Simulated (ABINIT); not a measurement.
Run report: Sn, geometry relaxation

Sn (I4/mmm, 1 atom in the cell), computed with Kohn-Sham DFT of a periodic cell, PBE with D3, JTH PAW PBE v2.0, no spin polarisation (ABINIT 10.8.3).

The structure derives from a Materials Project entry. The input holds or restrains some coordinates.

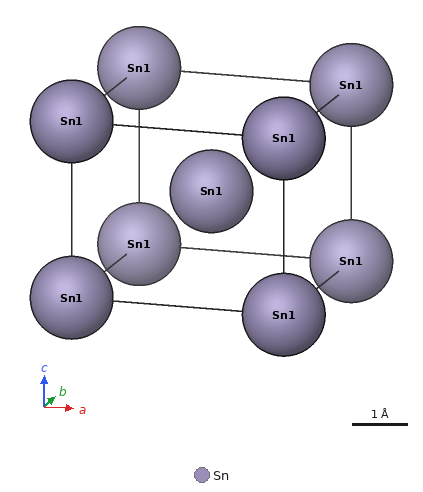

**Figure 1.** The input geometry (spheres-only view of the cell 2 times as large as that of the calculation, set on its symmetry axes, seen slightly off an axis; atoms are numbered from 1 in the order of the input). An atom can appear more than once, as a periodic image.

## Results in brief

- outcome: converged under the restraints of the input
- space group (tolerance 0.01 Å): I4/mmm (139)
- electrons treated: 14
- free energy: −1897.1403 eV
- dispersion energy: −0.1927 eV
- gap on the k-point mesh: none (metallic)
- pressure: 0.06 GPa
- final volume: 27.05 Å³
- largest force (length of the vector) at the end, held atoms and coordinates included: under 0.001 eV/Å
- final cell: a = 3.301 Å, b = 3.301 Å, c = 3.301 Å, α = 104.77°, β = 104.77°, γ = 119.35°
- hardware: 1 thread of Arm Neoverse V1, 24 GiB of memory available, shared host
- wall time: 81 s
- peak memory: 0.12 GiB

## Input
```python
import json, os
import numpy as np
from ase.constraints import FixSymmetry
from ase.optimize import LBFGS
from ase.filters import FrechetCellFilter
from ase.units import GPa
from ase.calculators.mixing import SumCalculator
from dftd3.ase import DFTD3
from ase.calculators.abinit import Abinit, AbinitProfile
from ase import Atoms

atoms = Atoms(['Sn'],
              cell=[[-2.029189411, 2.029189411, 1.6607599896], [2.029189411, -2.029189411, 1.6607599896], [2.029189411, 2.029189411, -1.6607599896]],
              scaled_positions=[[0.0, 0.0, 0.0]],
              pbc=True)

profile = AbinitProfile(command='abinit', pp_paths=[os.path.abspath('pseudos')])
params = dict(
    pps='pawxml', xc='PBE',
    chksymtnons=0,
    tolsym=1e-05,
    ecut=598.6505,
    pawecutdg=1197.301,
    pawxcdev=0,
    kptopt=1,
    ngkpt=[10, 10, 10],
    nshiftk=1,
    shiftk=[0.0, 0.0, 0.0],
    ixc=11,
    nband=11,
    occopt=3,
    tsmear=0.05,
    nstep=100,
    tolvrs=1e-09,
    prtwf=0,
    prtden=0,
    ecutsm=0.5,
)

atoms.calc = SumCalculator([Abinit(profile=profile, directory='run', **params), DFTD3(method='pbe', damping='d3zero')])
atoms.set_constraint(FixSymmetry(atoms, symprec=1e-4))
opt = LBFGS(FrechetCellFilter(atoms), trajectory='opt.traj')
converged = opt.run(fmax=0.03, steps=30)
print('converged', converged)
print('cell (A)', np.round(atoms.cell[:], 5).tolist())
energy = atoms.get_potential_energy()
forces = atoms.get_forces()
stress = atoms.get_stress()
print(f'energy {energy:.6f} eV')
print('forces (eV/A)')
print(np.round(forces, 5))
print('stress (GPa, Voigt, tension positive)', np.round(stress / GPa, 4))
json.dump(dict(energy=energy, forces=forces.tolist(), stress=stress.tolist(), cell=atoms.cell.tolist(), frac=atoms.get_scaled_positions(wrap=False).tolist()), open('results.json', 'w'))
```

## File abinit.in
```
chksymtnons 0
ecut 598.6505 eV
ecutsm 0.5
ixc 11
kptopt 1
natom 1
nband 11
ngkpt
10 10 10
nshiftk 1
nsppol 1
nstep 100
occopt 3
pawecutdg 1197.301 eV
pawxcdev 0
prtden 0
prtwf 0
shiftk
0.0 0.0 0.0
tolsym 1e-05
tolvrs 1e-09
tsmear 0.05 eV
#Definition of the unit cell
acell
1.00000000000000 1.00000000000000 1.00000000000000 Angstrom
rprim
-2.01456351280631 2.01456351280631 1.66652125828837
2.01456351280631 -2.01456351280631 1.66652125828837
2.01456351280631 2.01456351280631 -1.66652125828837
chkprim 0 # Allow non-primitive cells
#Definition of the atom types
ntypat 1
znucl 50
#Enumerate different atomic species
typat
 1
pseudos "./pseudos/Sn.GGA_PBE-JTH.xml"
#Definition of the atoms
xcart
0.00000000000000 0.00000000000000 0.00000000000000
chkexit 1 # abinit.exit file in the running directory terminates after the current SCF
```

Run as:
```bash
python run.py
```

## What the program printed
```
Step          Energy          fmax
LBFGS:    0    -1897.139254        0.117688
LBFGS:    1    -1897.139681        0.089280
LBFGS:    2    -1897.140703        0.023178
converged True
cell (A) [[-2.01456, 2.01456, 1.66652], [2.01456, -2.01456, 1.66652], [2.01456, 2.01456, -1.66652]]
energy -1897.140703 eV
forces (eV/A)
[[0. 0. 0.]]
stress (GPa, Voigt, tension positive) [-0.0195 -0.0195 -0.1373  0.      0.      0.    ]
```

## Trajectory as extended XYZ (Å, eV, eV/Å), 3 frames, from step=0 to step=2
```
1
Lattice="-2.0292 2.0292 1.6608 2.0292 -2.0292 1.6608 2.0292 2.0292 -1.6608" Properties=species:S:1:pos:R:3:forces:R:3 step=0 energy=-1897.13925
Sn    0.0000    0.0000    0.0000    0.0000   0.0000   0.0000
1
Lattice="-2.0258 2.0258 1.6620 2.0258 -2.0258 1.6620 2.0258 2.0258 -1.6620" Properties=species:S:1:pos:R:3:forces:R:3 step=1 energy=-1897.13968
Sn    0.0000    0.0000    0.0000    0.0000   0.0000   0.0000
1
Lattice="-2.0146 2.0146 1.6665 2.0146 -2.0146 1.6665 2.0146 2.0146 -1.6665" Properties=species:S:1:pos:R:3:forces:R:3 step=2 energy=-1897.14070
Sn    0.0000    0.0000    0.0000    0.0000   0.0000   0.0000
```
